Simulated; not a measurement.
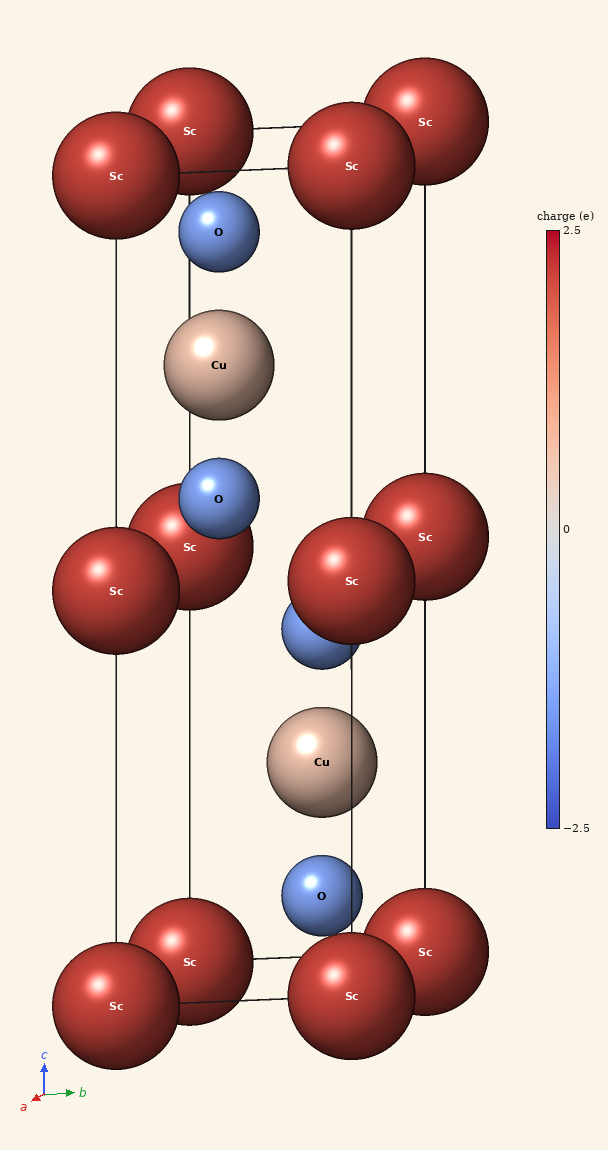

A spheres-only rendering, viewed slightly off an axis. The parallelepiped is the simulation cell. The atoms of this ScCuO2 cell are coloured by their Bader charge.

Computational set-up: unnamed code, DFT, PAW plane waves, r2SCAN, cutoff 500 eV, k-points on a 9×9×3 grid, Fermi-Dirac smearing of 0.044 eV, no spin polarisation.

> Which way does the charge move?

Most positive: Sc; most negative: O. Charges: about Sc +2.1 e; Cu +0.6 e; O -1.3 e. The transfer is large, as in an ionic solid.

Where the cell comes from: an entry, possibly a prediction, of the Crystallography Open Database, scaled to 99.8 % of the listed volume. No relaxation was applied. The program was used for an electronic-structure calculation on it.

Timing: the run behind this (8 atoms in its input) took 95 s on one thread (processor not recorded). The program was a development build.
